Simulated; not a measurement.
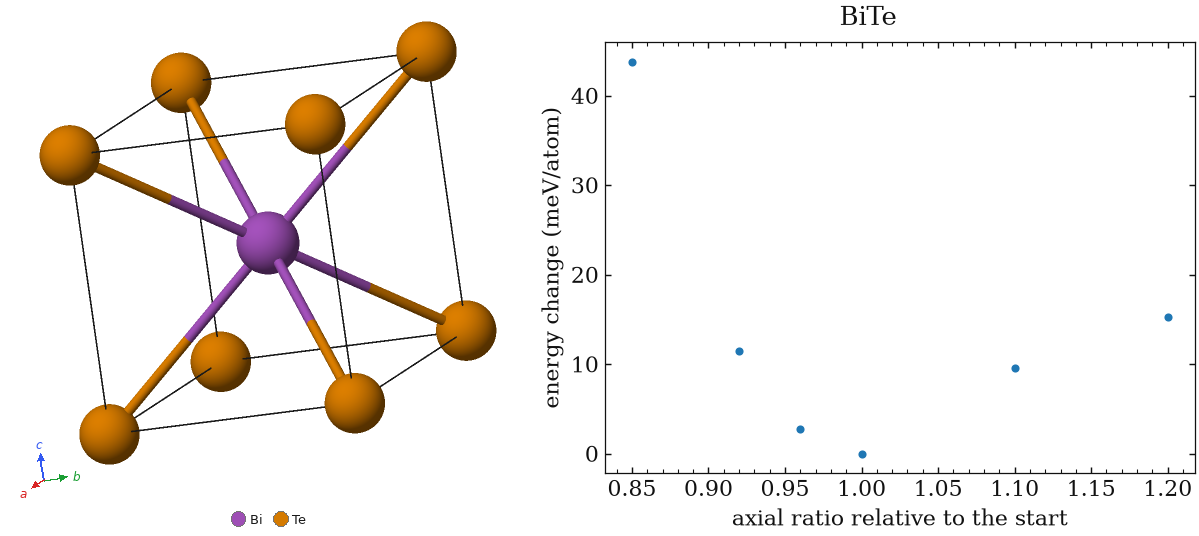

Energy change against relative axial ratio for BiTe, space group R-3m (No. 166). The cell is drawn beside the plot.

The energy change is 43.80 meV/atom at relative axial ratio 0.85 and 15.25 meV/atom at 1.20; the lowest computed point is at relative axial ratio 1.00 (0.00 meV/atom), and no other minimum shows.

Computed with an electronic-structure code: deformation of a crystal at fixed volume, lengths along the axis scaled against those across it, fractional coordinates fixed, by plane-wave density functional theory with PAW datasets, free energies less that of the undisturbed cell; scalar-relativistic. Level: PBEsol, no spin polarisation.

- wave cutoff: 420 eV
- k mesh: 18×18×18
- occupations: Gaussian
- smearing width: 0.15 eV
- k shift: (0, 0, 0) (mesh steps)
- start: relaxed
- path: axial
- axis direction: (0, 0, 1) (Cartesian unit vector)

Starting cell:
```
CELL_PARAMETERS angstrom
2.39925 1.38521 3.19511
-2.39925 1.38521 3.19511
0.00000 -2.77041 3.19511
ATOMIC_POSITIONS crystal
Bi 0.50000 0.50000 0.50000
Te 0.00000 0.00000 0.00000
```

Note: the atomic fractions, and in a volume scan the shape, are frozen while scaling, which makes layered, chain and framework solids too stiff.

Run times: 6 of the runs behind this (PBEsol single point; inputs of 2 atoms) took 17 to 18 s of wall time each (median 17 s), on one thread of Intel Xeon 6975P-C (Granite Rapids). Launch command: `dft run input.yaml --threads 1 --pin off --max-ram 2560MiB --backend cpu --events-out ev --progress --plain --runs-dir out`. The hosts were shared, and the program was a development build.
